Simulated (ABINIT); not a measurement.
Run report: HgTe, optical-spectrum calculation (part 2 of 2)

HgTe (F-43m, 2 atoms in the cell); Kohn-Sham DFT of a periodic cell, LDA, HGH LDA semicore, no spin polarisation (ABINIT 10.8.3); cutoff 734.71 eV, 6×6×6 k-mesh, fermi-dirac of 0.05 eV. The structure derives from an entry of the Crystallography Open Database.

Geometry of the input (Å; fractional positions):
```
0.0000  3.2145  3.2145
3.2145  0.0000  3.2145
3.2145  3.2145  0.0000
Hg 0.0000  0.0000  0.0000
Te 0.7500  0.7500  0.7500
```

## Output, continued
```
--- !ResultsGS
iteration_state: {dtset: 1, }
comment   : Summary of ground state results
lattice_vectors:
- [  0.0000000,   6.0745246,   6.0745246, ]
- [  6.0745246,   0.0000000,   6.0745246, ]
- [  6.0745246,   6.0745246,   0.0000000, ]
lattice_lengths: [   8.59068,    8.59068,    8.59068, ]
lattice_angles: [ 60.000,  60.000,  60.000, ] # degrees, (23, 13, 12)
lattice_volume:   4.4829809E+02
convergence: {deltae:  3.553E-12, res2:  3.529E-14, residm:  4.787E-08, diffor: null, }
etotal    :  -4.94312438E+01
entropy   :   0.00000000E+00
fermie    :   7.51016219E-02
cartesian_stress_tensor: # hartree/bohr^3
- [ -1.57489410E-05,   0.00000000E+00,   0.00000000E+00, ]
- [  0.00000000E+00,  -1.57489410E-05,   0.00000000E+00, ]
- [  0.00000000E+00,   0.00000000E+00,  -1.57489410E-05, ]
pressure_GPa:   4.6335E-01
xred      :
- [  0.0000E+00,   0.0000E+00,   0.0000E+00, Hg]
- [  7.5000E-01,   7.5000E-01,   7.5000E-01, Te]
cartesian_forces: # hartree/bohr
- [ -0.00000000E+00,  -0.00000000E+00,  -0.00000000E+00, ]
- [ -0.00000000E+00,  -0.00000000E+00,  -0.00000000E+00, ]
force_length_stats: {min:   0.00000000E+00, max:   0.00000000E+00, mean:   0.00000000E+00, }
...

 Integrated electronic density in atomic spheres:
 ------------------------------------------------
 Atom  Sphere_radius  Integrated_density
    1        2.00000          8.58030353
    2        2.00000          2.15961862
================================================================================

 ----iterations are completed or convergence reached----

 Mean square residual over all n,k,spin=   20.256E-11; max=  47.871E-09
 reduced coordinates (array xred) for    2 atoms
       0.000000000000      0.000000000000      0.000000000000
       0.750000000000      0.750000000000      0.750000000000
 rms dE/dt=  0.0000E+00; max dE/dt=  0.0000E+00; dE/dt below (all hartree)
    1       0.000000000000      0.000000000000      0.000000000000
    2       0.000000000000      0.000000000000      0.000000000000

 cartesian coordinates (angstrom) at end:
    1      0.00000000000000     0.00000000000000     0.00000000000000
    2      4.82175000004049     4.82175000004049     4.82175000004049

 cartesian forces (hartree/bohr) at end:
    1     -0.00000000000000    -0.00000000000000    -0.00000000000000
    2     -0.00000000000000    -0.00000000000000    -0.00000000000000
 frms,max,avg= 0.0000000E+00 0.0000000E+00   0.000E+00  0.000E+00  0.000E+00 h/b

 cartesian forces (eV/Angstrom) at end:
    1     -0.00000000000000    -0.00000000000000    -0.00000000000000
    2     -0.00000000000000    -0.00000000000000    -0.00000000000000
 frms,max,avg= 0.0000000E+00 0.0000000E+00   0.000E+00  0.000E+00  0.000E+00 e/A
 length scales=  8.590675119071  8.590675119071  8.590675119071 bohr
              =  4.545989496200  4.545989496200  4.545989496200 angstroms
 Fermi (or HOMO) energy (hartree) =   0.07510   Average Vxc (hartree)=  -0.32262
 Eigenvalues (hartree) for nkpt=  28  k points:
 kpt#   1, nband= 13, wtk=  0.02778, kpt= -0.0833 -0.1667  0.0000 (reduced coord)
  -0.37489   -0.20442   -0.20335   -0.20320   -0.18504   -0.18416   -0.01424    0.05083
   0.05238    0.10778    0.20044    0.24262    0.24422
      occupation numbers for kpt#   1
   2.00000    2.00000    2.00000    2.00000    2.00000    2.00000    2.00000    2.00000
   1.99999    0.00000    0.00000    0.00000    0.00000
 prteigrs : prtvol=0 or 1, do not print more k-points.

--- !EnergyTerms
iteration_state     : {dtset: 1, }
comment             : Components of total free energy in Hartree
kinetic             :  3.01843603303584E+01
hartree             :  1.31265323003603E+01
xc                  : -7.67565447165494E+00
Ewald energy        : -3.87171840617186E+01
psp_core            :  2.86256315196126E+00
local_psp           : -4.08780315550737E+01
non_local_psp       : -8.33382457326943E+00
internal            : -4.94312388790367E+01
'-kT*entropy'       : -4.89950800323617E-06
total_energy        : -4.94312437785447E+01
total_energy_eV     : -1.34509266707723E+03
band_energy         : -2.81819982116851E+00
...

 Cartesian components of stress tensor (hartree/bohr^3)
  sigma(1 1)= -1.57489410E-05  sigma(3 2)=  0.00000000E+00
  sigma(2 2)= -1.57489410E-05  sigma(3 1)=  0.00000000E+00
  sigma(3 3)= -1.57489410E-05  sigma(2 1)=  0.00000000E+00

-Cartesian components of stress tensor (GPa)         [Pressure=  4.6335E-01 GPa]
- sigma(1 1)= -4.63349843E-01  sigma(3 2)=  0.00000000E+00
- sigma(2 2)= -4.63349843E-01  sigma(3 1)=  0.00000000E+00
- sigma(3 3)= -4.63349843E-01  sigma(2 1)=  0.00000000E+00

================================================================================
== DATASET  2 ==================================================================

--- !DatasetInfo
iteration_state: {dtset: 2, }
dimensions: {natom: 2, nkpt: 28, mband: 19, nsppol: 1, nspinor: 1, nspden: 1, mpw: 3020, }
cutoff_energies: {ecut:  27.0, pawecutdg:  -1.0, }
electrons: {nelect:   1.80000000E+01, charge:   0.00000000E+00, occopt:   3.00000000E+00, tsmear:   1.83746611E-03, }
meta: {optdriver: 0, ionmov: 0, optcell: 0, iscf: -3, paral_kgb: 0, }
...

 mkfilename : getden/=0, take file _DEN from output of DATASET   1.

 Exchange-correlation functional for the present dataset will be:
  LDA: Perdew-Wang 92 LSD fit to Ceperley-Alder data - ixc=7
  J.P.Perdew and Y.Wang, PRB 45, 13244 (1992)

 Real(R)+Recip(G) space primitive vectors, cartesian coordinates (Bohr,Bohr^-1):
 R(1)=  0.0000000  6.0745246  6.0745246  G(1)= -0.0823110  0.0823110  0.0823110
 R(2)=  6.0745246  0.0000000  6.0745246  G(2)=  0.0823110 -0.0823110  0.0823110
 R(3)=  6.0745246  6.0745246  0.0000000  G(3)=  0.0823110  0.0823110 -0.0823110
 Unit cell volume ucvol=  4.4829809E+02 bohr^3
 Angles (23,13,12)=  6.00000000E+01  6.00000000E+01  6.00000000E+01 degrees

 getcut: wavevector=  0.0000  0.0000  0.0000  ngfft=  45  45  45
         ecut(hartree)=     27.000   => boxcut(ratio)=   2.18967
--------------------------------------------------------------------------------

================================================================================

--- !BeginCycle
iteration_state: {dtset: 2, }
solver: {iscf: -3, nstep: 120, nline: 4, wfoptalg: 0, }
tolerances: {tolwfr: 1.00E-12, }
...

     iter   Etot(hartree)      deltaE(h)  residm     vres2
 Non-SCF case, kpt    1 ( -0.08333 -0.16667  0.00000), residuals and eigenvalues=
  4.45E-13  3.26E-13  3.60E-13  6.30E-13  1.22E-13  2.84E-13  5.25E-13  1.84E-13
  8.94E-13  2.28E-13  1.91E-13  1.96E-13  2.91E-13  3.20E-13  5.33E-13  4.84E-13
  3.98E-13  1.40E-11  2.57E-10
 -3.7489E-01 -2.0442E-01 -2.0335E-01 -2.0320E-01 -1.8504E-01 -1.8416E-01
 -1.4238E-02  5.0834E-02  5.2382E-02  1.0778E-01  2.0044E-01  2.4262E-01
  2.4422E-01  3.5088E-01  3.6389E-01  4.1400E-01  4.3417E-01  4.7664E-01
  5.0183E-01
 prteigrs : prtvol=0 or 1, do not print more k-points.

--- !ResultsGS
iteration_state: {dtset: 2, }
comment   : Summary of ground state results
lattice_vectors:
- [  0.0000000,   6.0745246,   6.0745246, ]
- [  6.0745246,   0.0000000,   6.0745246, ]
- [  6.0745246,   6.0745246,   0.0000000, ]
lattice_lengths: [   8.59068,    8.59068,    8.59068, ]
lattice_angles: [ 60.000,  60.000,  60.000, ] # degrees, (23, 13, 12)
lattice_volume:   4.4829809E+02
convergence: {deltae:  0.000E+00, res2:  0.000E+00, residm:  9.996E-13, diffor:  0.000E+00, }
etotal    :  -4.94312438E+01
entropy   :   0.00000000E+00
fermie    :   7.51016220E-02
cartesian_stress_tensor: null
pressure_GPa: null
xred      :
- [  0.0000E+00,   0.0000E+00,   0.0000E+00, Hg]
- [  7.5000E-01,   7.5000E-01,   7.5000E-01, Te]
cartesian_forces: null
force_length_stats: {min: null, max: null, mean: null, }
...

 Integrated electronic density in atomic spheres:
 ------------------------------------------------
 Atom  Sphere_radius  Integrated_density
    1        2.00000          8.58030355
    2        2.00000          2.15961862
================================================================================

 ----iterations are completed or convergence reached----

 Mean square residual over all n,k,spin=   50.185E-14; max=  99.959E-14
 reduced coordinates (array xred) for    2 atoms
       0.000000000000      0.000000000000      0.000000000000
       0.750000000000      0.750000000000      0.750000000000

 cartesian coordinates (angstrom) at end:
    1      0.00000000000000     0.00000000000000     0.00000000000000
    2      4.82175000004049     4.82175000004049     4.82175000004049
 length scales=  8.590675119071  8.590675119071  8.590675119071 bohr
              =  4.545989496200  4.545989496200  4.545989496200 angstroms
 Eigenvalues (hartree) for nkpt=  28  k points:
 kpt#   1, nband= 19, wtk=  0.02778, kpt= -0.0833 -0.1667  0.0000 (reduced coord)
  -0.37489   -0.20442   -0.20335   -0.20320   -0.18504   -0.18416   -0.01424    0.05083
   0.05238    0.10778    0.20044    0.24262    0.24422    0.35088    0.36389    0.41400
   0.43417    0.47664    0.50183
      occupation numbers for kpt#   1
   2.00000    2.00000    2.00000    2.00000    2.00000    2.00000    2.00000    2.00000
   1.99999    0.00000    0.00000    0.00000    0.00000    0.00000    0.00000    0.00000
   0.00000    0.00000    0.00000
 prteigrs : prtvol=0 or 1, do not print more k-points.

--- !EnergyTerms
iteration_state     : {dtset: 2, }
comment             : Components of total free energy in Hartree
kinetic             :  3.01843604447993E+01
hartree             :  1.31265323003603E+01
xc                  : -7.67565447165494E+00
Ewald energy        : -3.87171840617186E+01
psp_core            :  2.86256315196126E+00
local_psp           : -4.08780315550737E+01
non_local_psp       : -8.33382453347874E+00
internal            : -4.94312387248051E+01
'-kT*entropy'       : -4.89950809181414E-06
total_energy        : -4.94312436243132E+01
...

--- !EnergyTermsDC
iteration_state     : {dtset: 2, }
comment             : '"Double-counting" decomposition of free energy'
band_energy         : -2.81819980893044E+00
Ewald energy        : -3.87171840617186E+01
psp_core            :  2.86256315196126E+00
xc_dc               : -1.07584181603487E+01
internal            : -4.94312388790364E+01
'-kT*entropy'       : -4.89950809181414E-06
total_energy_dc     : -4.94312437785445E+01
...

================================================================================
== DATASET  3 ==================================================================

--- !DatasetInfo
iteration_state: {dtset: 3, }
dimensions: {natom: 2, nkpt: 28, mband: 15, nsppol: 1, nspinor: 1, nspden: 1, mpw: 3020, }
cutoff_energies: {ecut:  27.0, pawecutdg:  -1.0, }
electrons: {nelect:   1.80000000E+01, charge:   0.00000000E+00, occopt:   3.00000000E+00, tsmear:   1.83746611E-03, }
meta: {optdriver: 8, wfk_task: 7, }
...

 mkfilename : getwfk/=0, take file _WFK from output of DATASET   2.

 Exchange-correlation functional for the present dataset will be:
  LDA: Perdew-Wang 92 LSD fit to Ceperley-Alder data - ixc=7
  J.P.Perdew and Y.Wang, PRB 45, 13244 (1992)

--------------------------------------------------------------------------------

 Computation of velocity matrix elements (DDK)

 Parameters extracted from the Abinit header:
    ecut:     27.0
    nkpt:    864
    mband:   19
    nsppol:  1
    nspinor: 1
    useylm:  0
    inclvkb: 2
    bmin: 1, bmax: 19
    Computing diagonal and off-diagonal matrix elements
    Between band index bmin: 1, bmax: 19

== END DATASET(S) ==============================================================
================================================================================

 -outvars: echo values of variables after computation  --------
            acell      8.5906751191E+00  8.5906751191E+00  8.5906751191E+00 Bohr
           etotal1    -4.9431243779E+01
           etotal2    -4.9431243779E+01
           etotal3     0.0000000000E+00
            fcart1    -0.0000000000E+00 -0.0000000000E+00 -0.0000000000E+00
                      -0.0000000000E+00 -0.0000000000E+00 -0.0000000000E+00
            fcart3     0.0000000000E+00  0.0000000000E+00  0.0000000000E+00
                       0.0000000000E+00  0.0000000000E+00  0.0000000000E+00
            rprim      0.0000000000E+00  7.0710678120E-01  7.0710678120E-01
                       7.0710678120E-01  0.0000000000E+00  7.0710678120E-01
                       7.0710678120E-01  7.0710678120E-01  0.0000000000E+00
           strten1    -1.5748941047E-05 -1.5748941047E-05 -1.5748941047E-05
                       0.0000000000E+00  0.0000000000E+00  0.0000000000E+00
           strten3     0.0000000000E+00  0.0000000000E+00  0.0000000000E+00
                       0.0000000000E+00  0.0000000000E+00  0.0000000000E+00
           xangst      0.0000000000E+00  0.0000000000E+00  0.0000000000E+00
                       4.8217500000E+00  4.8217500000E+00  4.8217500000E+00
             xred      0.0000000000E+00  0.0000000000E+00  0.0000000000E+00
                       7.5000000000E-01  7.5000000000E-01  7.5000000000E-01
 Calculation completed.
```

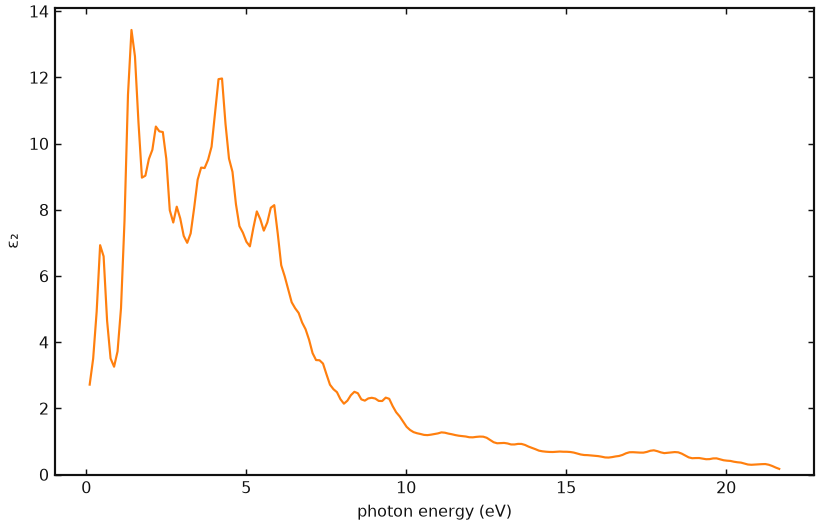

Imaginary part of the dielectric function (first component that the program prints). The highest peak, 13.4, lies at 1.42 eV.

## Summary

| quantity | value |
| --- | --- |
| outcome | converged |
| space group (tolerance 0.01 Å) | F-43m (216) |
| electrons treated | 18 |
| free energy | −1345.0927 eV |
| Fermi energy of the self-consistent step | 2.044 eV |
| pressure | 0.46 GPa |
| largest force (length of the vector) | under 0.001 eV/Å |

## Notes

Points of doubt noted for this run: no intraband term. Spin–orbit coupling is left out, which matters for Hg.

Hardware: one thread of Arm Neoverse V2. The host was shared with other jobs.
